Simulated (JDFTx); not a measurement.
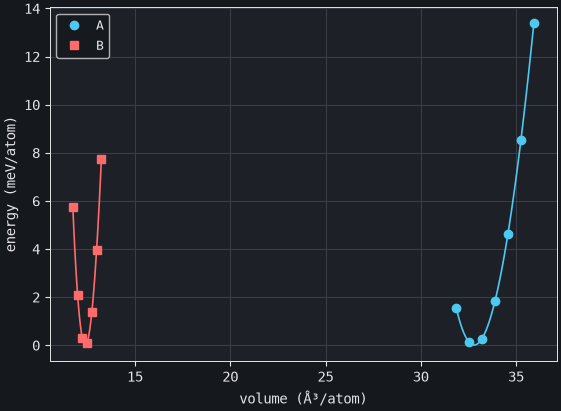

The figure compares two calculations of the energy against volume, each curve from its own zero. The first is for NaI, space group Fm-3m (No. 225).

The cell holds 2 atoms.

Calculation (JDFTx 1.7.0 (patched build)): plane-wave DFT, no spin polarisation; energies at scaled volumes of the given cell, shape and fractions fixed, counted from the fit's minimum, third-order Birch-Murnaghan fit. Level: PBEsol.

k mesh 7×7×7; occupations Fermi–Dirac; smearing width 0.05 eV; potentials PseudoDojo SR PBEsol 0.4.1 standard; wave cutoff 1197 eV; density cutoff 9578 eV.

In the second, I is replaced by F on all its sites, which gives NaF in the same structure. The second calculation uses k mesh 10×10×10.

**Which of A and B is the second calculation, and what did the change do?**

B. The equilibrium volume falls from 32.80 to 12.39 Å³/atom (−62 %) and the bulk modulus rises from 17.2 to 48.5 GPa (+182 %).

V0 and the bulk modulus come from third-order Birch–Murnaghan fits.
